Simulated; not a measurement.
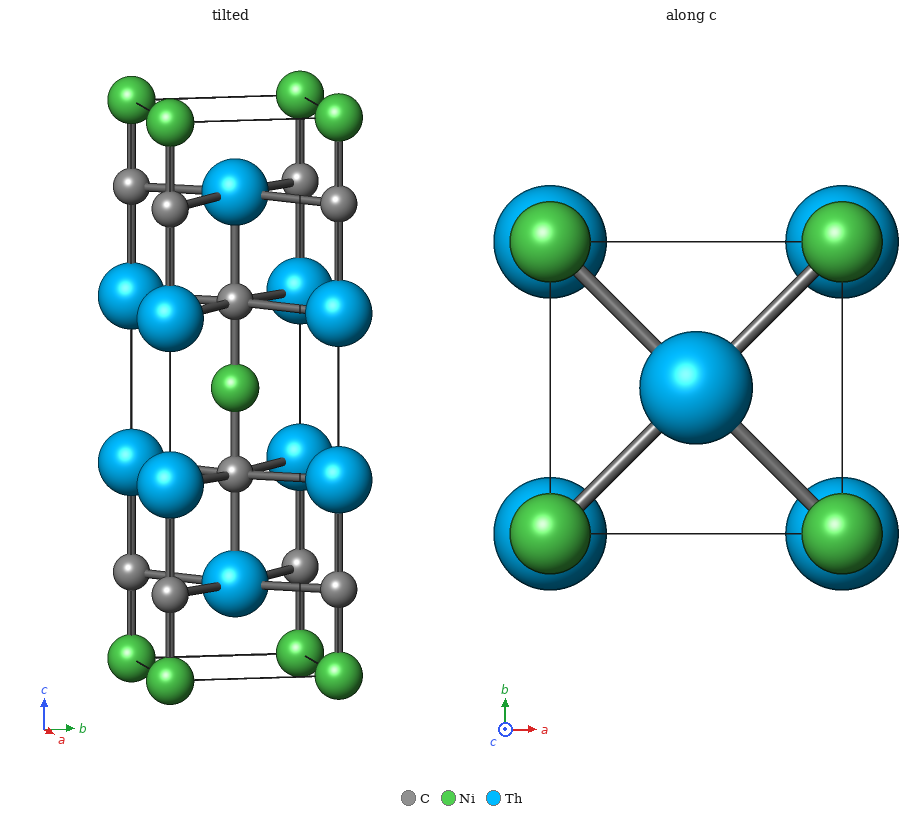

An orthographic ball-and-stick view of the structure, slightly off an axis and along the c axis. One conventional unit cell is outlined, and atoms on its boundary appear in each equivalent place.

**Find the formula by counting the atoms in the cell.**

Th₂NiC₂. The cell holds 4 Th, 2 Ni, 4 C, counting shared atoms by their share.

**State the lattice type.**

Body-centred tetragonal.

**What is the coordination of Th?**

Five C in a distorted square pyramidal arrangement.

It goes back to a structure listed in the Materials Project. It was relaxed with DFT PBE, scalar-relativistic, plane waves, PAW under a constraint or pressure on the cell, so some stress remains.

At this level of theory the cell isn't at rest (stretched, at -9 GPa), so its distances can differ from those at equilibrium, the more so the softer the solid.

Run time: the PBE fixed-volume relaxation behind this (5 atoms in its input) took 25 s (wall time) on 8 threads of Arm Neoverse V1, with a peak memory of 0.73 GiB. The host was shared, and the program was a development build.
